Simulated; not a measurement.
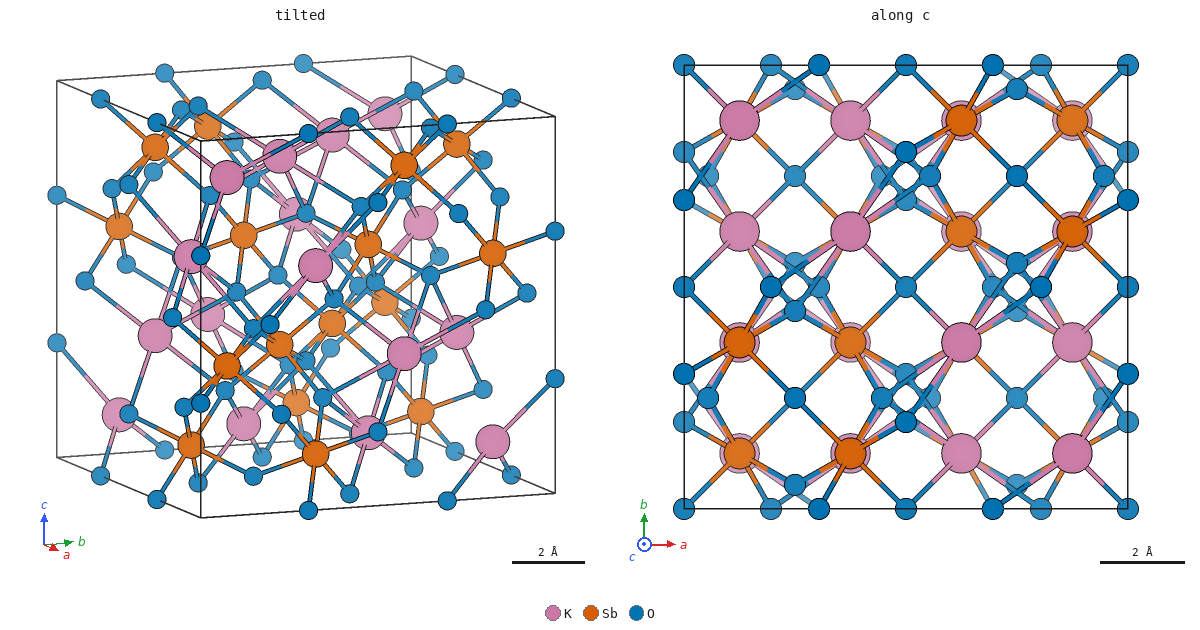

This ball-and-stick model is shown slightly off an axis and along the c axis. Lines trace the edges of the conventional unit cell.

The composition is KSbO3.

What are the neighbours of O?

Answer. Each O has two Sb and two K (about 2.0 Å to Sb, 2.7 Å to K).

Describe the environment of the Sb atoms.

Answer. Six O in an octahedral arrangement at about 2.0 Å.

What kind of network do the bonds form?

Answer. The bonds build a three-dimensional framework.

The cell started as a structure listed in the Materials Project. Earlier steps of the study may have refined or changed the cell and positions. It was the input of a calculation with the program.

The run behind this (20 atoms in its input) took 3 min of wall time on one thread of Intel Xeon Platinum 8375C (Ice Lake). The host was shared with other jobs. The program was a development build.
